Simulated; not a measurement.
WS2: single-point calculation (part 1 of 2)

WS2 (36 atoms in the cell), computed with DFT PBE, scalar-relativistic, plane waves, PAW, no spin polarisation.

The structure derives from a Materials Project entry. Figures and captions count atoms from 1; the log counts them from 0 in places.

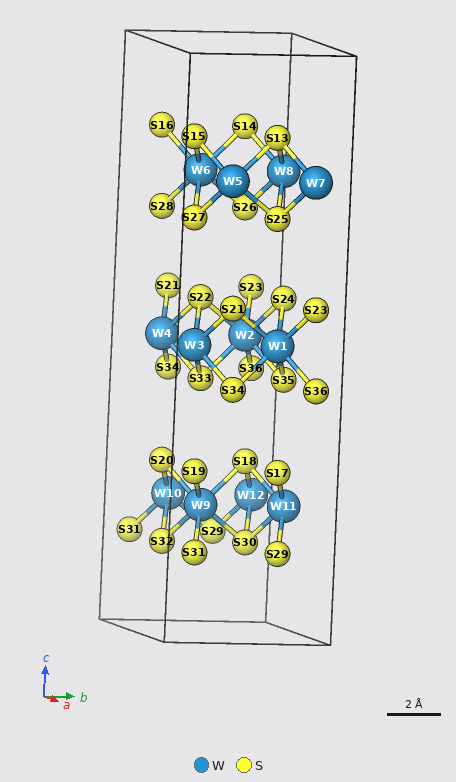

**Figure 1.** The structure (ball-and-stick view of the cell of the calculation, with the vacuum cut short, seen slightly off an axis; atoms are numbered from 1 in the order of the input). An atom can appear more than once, as a periodic image. Near neighbours in the periodic cell (some may lie outside the picture): W has 6 S at 2.41 Å; S has 3 W at 2.41 Å.

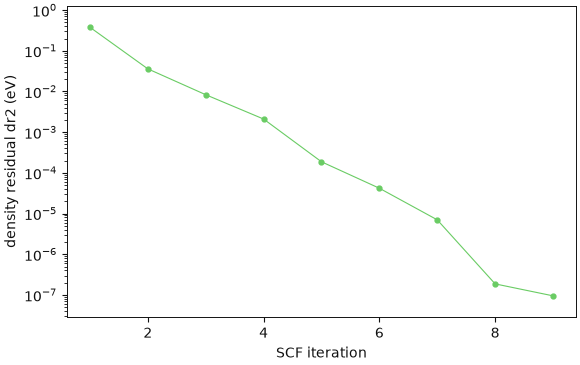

**Figure 2.** Convergence of the self-consistent field: density residual dr2 against the SCF iteration. The residual falls at every step.

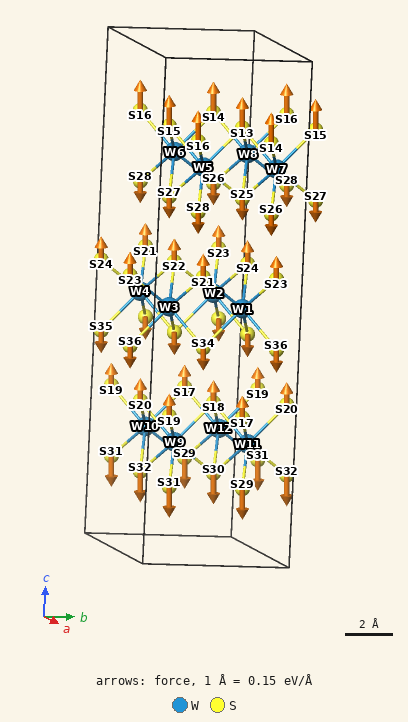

**Figure 3.** Forces on the atoms as orange arrows (ball-and-stick view of the cell of the calculation, with the vacuum cut short, seen slightly off an axis; bonded neighbours outside the cell are drawn too; atoms are numbered from 1 in the order of the input); the smallest are left out. The largest act on S13, S14, S15, S16, S29, S30 and 2 more (0.21 eV/Å); S21, S22, S23, S24 (0.16 eV/Å); S17, S18, S19, S20, S25, S26 and 6 more (0.15 eV/Å). The geometry is not a stationary point of this energy.

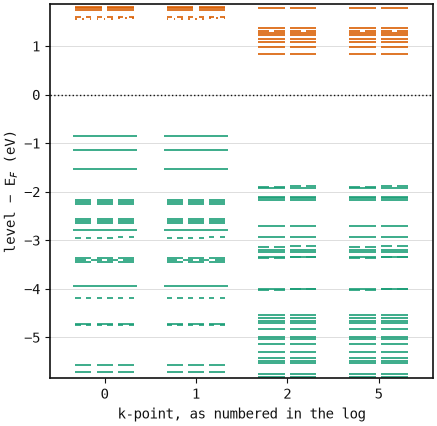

**Figure 4.** Kohn–Sham levels near the Fermi level (dotted) at the few k-points that the log prints; levels within 0.02 eV of each other stand side by side. Among these points the highest filled and lowest empty levels are 1.69 eV apart, which is the gap on the mesh.

The input and output of the run follow.

**Input file**
```yaml
crystal:
  lattice:
    - [-3.182954, -5.513038, 0.0]
    - [3.182954, -5.513038, 0.0]
    - [-1.591477, -2.756519, 28.532218]
  atoms:
    - { symbol: W, position: [0.837023, 0.666667, 0.659287] }
    - { symbol: W, position: [0.337023, 0.666667, 0.659287] }
    - { symbol: W, position: [0.837023, 0.166667, 0.659287] }
    - { symbol: W, position: [0.337023, 0.166667, 0.659287] }
    - { symbol: W, position: [0.890566, 0.333334, 0.885534] }
    - { symbol: W, position: [0.390566, 0.333334, 0.885534] }
    - { symbol: W, position: [0.890566, 0.833334, 0.885534] }
    - { symbol: W, position: [0.390566, 0.833334, 0.885534] }
    - { symbol: W, position: [0.616152, 0.333334, 0.434362] }
    - { symbol: W, position: [0.116152, 0.333334, 0.434362] }
    - { symbol: W, position: [0.616152, 0.833334, 0.434362] }
    - { symbol: W, position: [0.116152, 0.833334, 0.434362] }
    - { symbol: S, position: [0.696574, 0.666666, 0.940186] }
    - { symbol: S, position: [0.196574, 0.666666, 0.940186] }
    - { symbol: S, position: [0.696574, 0.166666, 0.940186] }
    - { symbol: S, position: [0.196574, 0.166666, 0.940186] }
    - { symbol: S, position: [0.922151, 0.666667, 0.489031] }
    - { symbol: S, position: [0.422151, 0.666667, 0.489031] }
    - { symbol: S, position: [0.922151, 0.166667, 0.489031] }
    - { symbol: S, position: [0.422151, 0.166667, 0.489031] }
    - { symbol: S, position: [0.976357, 0.333334, 0.713952] }
    - { symbol: S, position: [0.476357, 0.333334, 0.713952] }
    - { symbol: S, position: [0.976357, 0.833334, 0.713952] }
    - { symbol: S, position: [0.476357, 0.833334, 0.713952] }
    - { symbol: S, position: [0.751243, 0.666666, 0.830848] }
    - { symbol: S, position: [0.251243, 0.666666, 0.830848] }
    - { symbol: S, position: [0.751243, 0.166666, 0.830848] }
    - { symbol: S, position: [0.251243, 0.166666, 0.830848] }
    - { symbol: S, position: [0.976812, 0.666666, 0.37971] }
    - { symbol: S, position: [0.476812, 0.666666, 0.37971] }
    - { symbol: S, position: [0.976812, 0.166666, 0.37971] }
    - { symbol: S, position: [0.476812, 0.166666, 0.37971] }
    - { symbol: S, position: [0.531021, 0.333333, 0.604625] }
    - { symbol: S, position: [0.031021, 0.333333, 0.604625] }
    - { symbol: S, position: [0.531021, 0.833333, 0.604625] }
    - { symbol: S, position: [0.031021, 0.833333, 0.604625] }
basis:
  ecutwfc: 420
  fft_grid_basis: typed
kpoints:
  mp_grid: { grid: [2, 2, 2] }
hamiltonian:
  xc: pbe
  pseudopotentials: { kind: paw }
scf:
  occupations: { method: gaussian, width: 0.05 }
output:
  forces: true
  stress: false
  eigenvalues: true
  bader: false
  write_density: true
  volumetric_format: npy
```

Run as:
```bash
dft run input.yaml --threads 4 --pin off --max-ram 10240MiB --backend cpu --events-out ev --progress --plain --runs-dir out
```

**Log**
```
Engine: dft, aarch64-unknown-linux-gnu
Pseudopotentials: kind: paw
Pseudopotential: W, paw, valence charge 14, recommended cutoff 420 eV (normal), W.paw
Pseudopotential: S, paw, valence charge 6, recommended cutoff 420 eV (normal), S.paw
Functional definition: PBE
  parameter kappa = 0.804
  parameter beta = 0.06672455060314922
  exchange = pbe_x(kappa = kappa, mu = beta*pi^2/3)
  correlation = pbe_c(beta = beta)
Crystal: 36 atoms, lattice volume = 1001.352 Å³
Basis set: ecut = 420 eV, 19635 PW (Γ), exchange–correlation on 90×90×384 points (8 copies of the dense FFT grid, shifted against one another)
Bands: 192, of which v1, the nominal top of the filled ones, is band 156 counted from 1 (155 counted from 0)
Symmetry: 8 space group operations
Space group: P3m1 (ITA 156), of the structure as read, at distance tolerance 1.0e-4 Å
k-points: 6 of 8
Non-local potential: W, projectors of the file, l = 0: 3, l = 1: 2, l = 2: 2, l = 3: 1
Non-local potential: S, projectors of the file, l = 0: 2, l = 1: 2, l = 2: 2
PAW form: soft (Blöchl's): semilocal exchange-correlation on the pseudo side does not see the compensation charge
PAW one-centre angular grid: W, 590 points (default); XC on 64 Gauss nodes
PAW one-centre angular grid: S, 110 points (default); XC on 64 Gauss nodes
Initial density: superposition of atomic densities (neutral atoms: chi_scale 0, normalization atom), corrected by the library's trained network
Initial wavefunctions: pseudopotential atomic-orbital guess
Functional: x = pbe(κ = 0.804, μ = 0.2195149727645171), c = pbe(β = 0.06672455060314922)
SCF iter   1: F=—  HF=-146297.701489 eV  |F-HF|=—  |Δ(HF+E_count)|=         —  Δρ=4.67e-3  dr2=3.78e-1  ethr=1.77e-3  ⟨swp⟩=7.3  Hψ=5270  notcnv=0
preconditioner: auto → Resta (q_TF=auto, 2.246 Å⁻¹)  ε∞=5.3  [insulator: Δε(μ)=1.658 eV  Ē_g=8.338 eV  σ=0.050 eV  W_gap=1.00  n_scr=184 (ndim 8)  ℏωp=17.2 eV  f_vac=0.334  D(μ)=0.00/eV (n_scr^D=0)  ε∞_Penn≈5.3  vacuum switching on, ρ_ref=5.0e-3 e/Å³]
SCF iter   2: F=—  HF=-146297.699640 eV  |F-HF|=—  |Δ(HF+E_count)|=   1.85e-3  Δρ=2.36e-3  dr2=3.59e-2  ethr=1.21e-4  ⟨swp⟩=2.7  Hψ=1892  notcnv=0  defer=142
SCF iter   3: F=—  HF=-146297.716019 eV  |F-HF|=—  |Δ(HF+E_count)|=   1.64e-2  Δρ=1.35e-3  dr2=8.32e-3  ethr=1.15e-5  ⟨swp⟩=2.0  Hψ=1566  notcnv=0  defer=70
automatic band count: iteration 3 solves 180 bands in place of 192: the levels show a gap, and the empty bands left out lie too high to hold charge; the band table lists the bands solved (type scf.n_extra_bands for more)
SCF iter   4: F=—  HF=-146297.726627 eV  |F-HF|=—  |Δ(HF+E_count)|=   1.06e-2  Δρ=4.26e-4  dr2=2.10e-3  ethr=2.67e-6  ⟨swp⟩=2.0  Hψ=1583  notcnv=0  defer=70
SCF iter   5: F=—  HF=-146297.727498 eV  |F-HF|=—  |Δ(HF+E_count)|=   8.71e-4  Δρ=9.13e-5  dr2=1.87e-4  ethr=6.75e-7  ⟨swp⟩=2.2  Hψ=1655  notcnv=0  defer=70
SCF iter   6: F=—  HF=-146297.727503 eV  |F-HF|=—  |Δ(HF+E_count)|=   4.77e-6  Δρ=3.37e-5  dr2=4.19e-5  ethr=6.00e-8  ⟨swp⟩=3.3  Hψ=2091  notcnv=0  defer=70
SCF iter   7: F=—  HF=-146297.727638 eV  |F-HF|=—  |Δ(HF+E_count)|=   1.35e-4  Δρ=1.66e-5  dr2=7.01e-6  ethr=1.34e-8  ⟨swp⟩=2.0  Hψ=1416  notcnv=0  defer=70
SCF iter   8: F=—  HF=-146297.727638 eV  |F-HF|=—  |Δ(HF+E_count)|=   3.82e-7  Δρ=3.27e-6  dr2=1.87e-7  ethr=2.25e-9  ⟨swp⟩=2.5  Hψ=2136  notcnv=0  defer=70
SCF iter   9: F=-146297.727637 eV  HF=-146297.727637 eV  |F-HF|=8.54e-8  |Δ(HF+E_count)|=   1.64e-8  Δρ=1.30e-6  dr2=9.51e-8  ethr=3.21e-11  ⟨swp⟩=12.8  Hψ=5032  notcnv=0
SCF 1 converged in 9 iterations: F = -146297.727637 eV  dr2 = 9.51e-8
  greatest PAW one-centre occupation: 1.000 electrons in one spin orbital (limit 2), on the W atom at site 7 (counted from 0), in its partial waves of l = 0
SCF converged after 9 iterations
Free energy (F): -146297.727637 eV
Harris-Foulkes:  -146297.727637 eV  (|F-HF|=8.54e-8)
Internal energy: -146297.727637 eV  (E = F + TS)
E sigma→0 (E₀):  -146297.727637 eV
Fermi energy:    6.298864 eV
--- Per-component energies (eV) ---
  E_band       = -4127.357122
  E_kinetic    = 7991.453275
  E_local      = -166157.162413  (includes V_loc(G=0)·N_el)
  E_nonlocal   = 688.229183
  E_hartree    = 79974.742810
  E_xc         = -5544.414465
  E_vxc        = -4978.347952  (∫ρ·V_xc dr)
  E_paw        = -117157.452293  (= ΣΔE_a)
  E_vpaw       = -1621.019641  (= ΣTr[D̂ρ^β])
  E_aug_tail   = -0.000698  (compensation charges beyond the density's cutoff)
  E_ewald      = 53906.876964
  E_smearing   = -0.000000  (= −TS)
  E_closure    = 0.000000  (closes the sum)
  Σ components = -146297.727637   (vs F -146297.727637, Δ=0.00e0)
--- Forces (eV/Å), atoms counted from 1 ---
  atom   1  W     -0.00001842     0.00001063     0.00374271
  atom   2  W     -0.00001842     0.00001063     0.00374271
  atom   3  W     -0.00001842     0.00001063     0.00374271
  atom   4  W     -0.00001842     0.00001063     0.00374271
  atom   5  W     -0.00013731     0.00007927     0.00905849
  atom   6  W     -0.00013731     0.00007927     0.00905849
  atom   7  W     -0.00013731     0.00007927     0.00905849
  atom   8  W     -0.00013731     0.00007927     0.00905849
  atom   9  W     -0.00008562     0.00004943    -0.01915161
  atom  10  W     -0.00008562     0.00004943    -0.01915161
  atom  11  W     -0.00008562     0.00004943    -0.01915161
  atom  12  W     -0.00008562     0.00004943    -0.01915161
  atom  13  S      0.00006887    -0.00003976     0.20700534
  atom  14  S      0.00006887    -0.00003976     0.20700534
  atom  15  S      0.00006887    -0.00003976     0.20700534
  atom  16  S      0.00006887    -0.00003976     0.20700534
  atom  17  S      0.00001863    -0.00001076     0.15164926
  atom  18  S      0.00001863    -0.00001076     0.15164926
  atom  19  S      0.00001863    -0.00001076     0.15164926
  atom  20  S      0.00001863    -0.00001076     0.15164926
  atom  21  S     -0.00001491     0.00000861     0.15763618
  atom  22  S     -0.00001491     0.00000861     0.15763618
  atom  23  S     -0.00001491     0.00000861     0.15763618
  atom  24  S     -0.00001491     0.00000861     0.15763618
  atom  25  S      0.00006864    -0.00003963    -0.14881194
  atom  26  S      0.00006864    -0.00003963    -0.14881194
  atom  27  S      0.00006864    -0.00003963    -0.14881194
  atom  28  S      0.00006864    -0.00003963    -0.14881194
  atom  29  S      0.00006676    -0.00003854    -0.20801440
  atom  30  S      0.00006676    -0.00003854    -0.20801440
  atom  31  S      0.00006676    -0.00003854    -0.20801440
  atom  32  S      0.00006676    -0.00003854    -0.20801440
  atom  33  S      0.00003328    -0.00001922    -0.15305269
  atom  34  S      0.00003328    -0.00001922    -0.15305269
  atom  35  S      0.00003328    -0.00001922    -0.15305269
  atom  36  S      0.00003328    -0.00001922    -0.15305269
  max |Σ_I F_I| component: 2.45e-4 eV/Å
--- Band table (eV; the first three rows and the last of 6) ---
```

The run behind this (36 atoms in its input) needed 20 s of wall time on 4 threads of Arm Neoverse V1, with a peak memory of 4 GiB. The host was shared with other jobs. The program was a development build.
